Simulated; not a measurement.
The coordinates of a crystal:

```
Ga N
1.0
     4.50700    0.00000    0.00000
     0.00000    4.50700    0.00000
     0.00000    0.00000    4.50700
Ga N
4 4
Cartesian
  0.0000 0.0000 0.0000
  0.0000 2.2535 2.2535
  2.2535 0.0000 2.2535
  2.2535 2.2535 0.0000
  1.1268 1.1268 1.1268
  1.1268 3.3803 3.3803
  3.3803 1.1268 3.3803
  3.3803 3.3803 1.1268
```

What crystal do these data define?

Answer. Formula: GaN. The symmetry is that of F-43m (No. 216), on a face-centred cubic lattice. Structure type: zinc blende (sphalerite type). Cell content: 4 Ga, 4 N, that is 4 formula units. The polyhedra are GaN4 tetrahedra; they share corners. Each Ga is bonded to four N in a tetrahedral arrangement at 1.95 Å. Each N atom is coordinated by four Ga in a tetrahedral arrangement at 1.95 Å. The bonds build a three-dimensional framework.

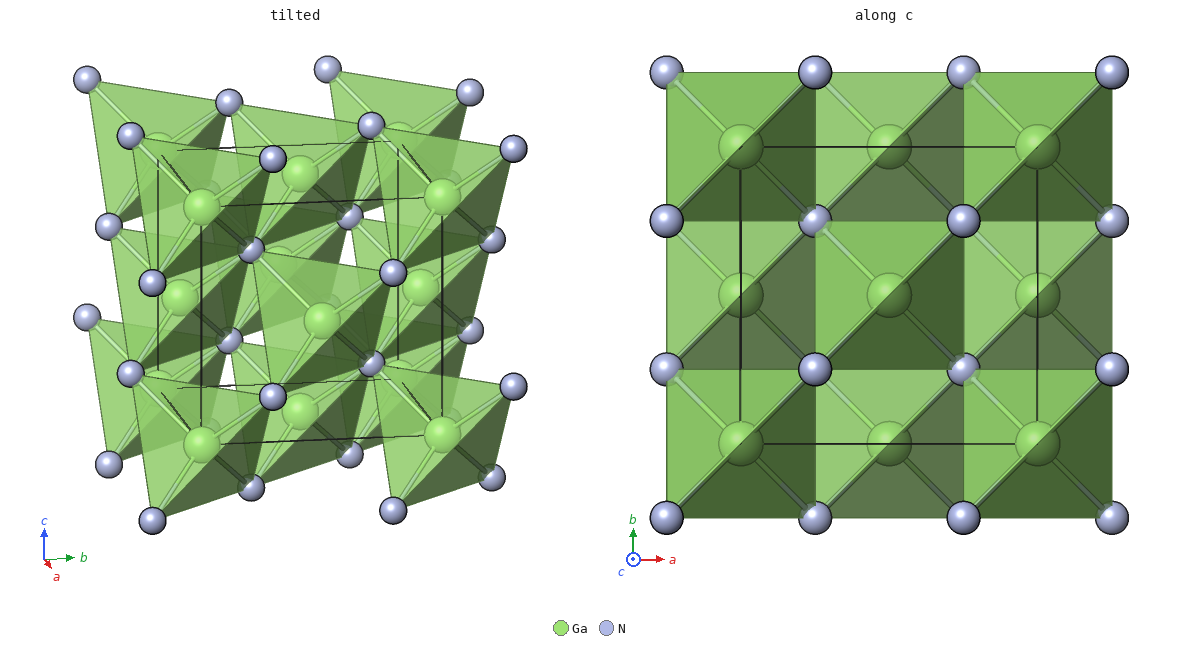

A polyhedral picture of a crystal structure, seen slightly off an axis and along the c axis. Thin lines show the conventional unit cell, with boundary atoms drawn in all their periodic places. Some atoms of the next cells are drawn as well. Colours: gallium green, nitrogen light blue.

Origin of the cell: a structure listed in the Materials Project. Earlier steps of the study may have refined or changed the cell and positions. It was run through an electronic-structure code as a DFT input.

At this level of theory the cell isn't at rest (compressed, at 5 GPa), so its distances can differ from those at equilibrium, the more so the softer the solid.

Run time: the PBE single point behind this (2 atoms in its input) took 0.62 s of wall time on one thread of Intel Xeon 6975P-C (Granite Rapids), with a peak memory of 0.31 GiB. Launch command: `dft run input.yaml --threads 1 --pin off --max-ram 2560MiB --backend cpu --events-out ev --progress --plain --runs-dir out`. The host was shared with other jobs. The program was a development build.
